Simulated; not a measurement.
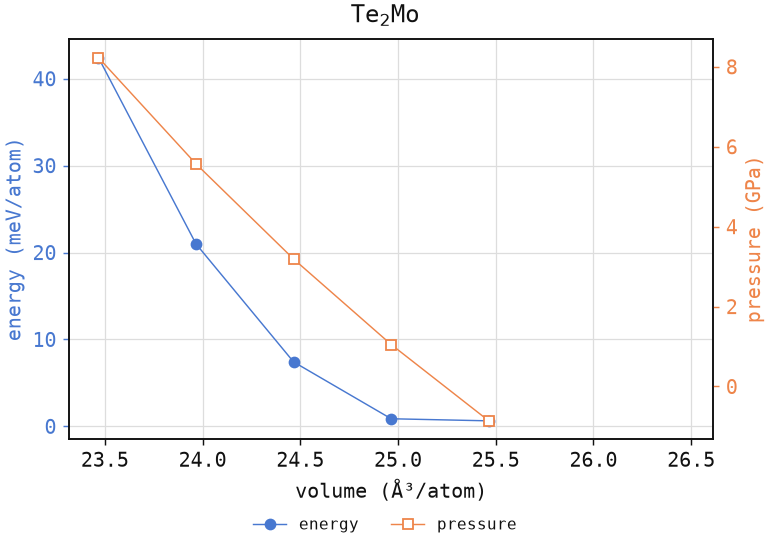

Plotted: energy and pressure against volume for Te₂Mo, space group P6_3/mmc (No. 194).

The given structure:
```
Te Mo
1.0
     3.51820    0.00000    0.00000
    -1.75910    3.04685    0.00000
     0.00000    0.00000   13.97360
Te Mo
4 2
Direct
  0.66667 0.33333 0.37900
  0.33333 0.66667 0.87900
  0.66667 0.33333 0.12100
  0.33333 0.66667 0.62100
  0.66667 0.33333 0.75000
  0.33333 0.66667 0.25000
```

Calculation: plane-wave DFT, no spin polarisation; energies at scaled volumes of the given cell, shape and fractions fixed, counted from the fit's minimum, third-order Birch-Murnaghan fit. Level: BLYP with D3(BJ).

k mesh 9×9×2; occupations Fermi–Dirac; smearing width 0.05 eV; potentials built-in PAW; wave cutoff 420 eV; density cutoff 1680 eV.

The points at volume 25.96 Å³/atom and 26.46 Å³/atom are left out of the plot. What values does the calculation give there?

| volume (Å³/atom) | energy (meV/atom) | pressure (GPa) |
| --- | --- | --- |
| 25.96 | 6.04 | −2.58 |
| 26.46 | 16.51 | −4.11 |

Note: the functional was run on potentials made for another functional; the atomic fractions, and in a volume scan the shape, are frozen while scaling, which makes layered, chain and framework solids too stiff.

The BLYP+D3(BJ) equation of state behind this (6 atoms in its input) took 43 s of wall time on 2 threads of Arm Neoverse V1. The host was shared with other jobs. The program was a development build.
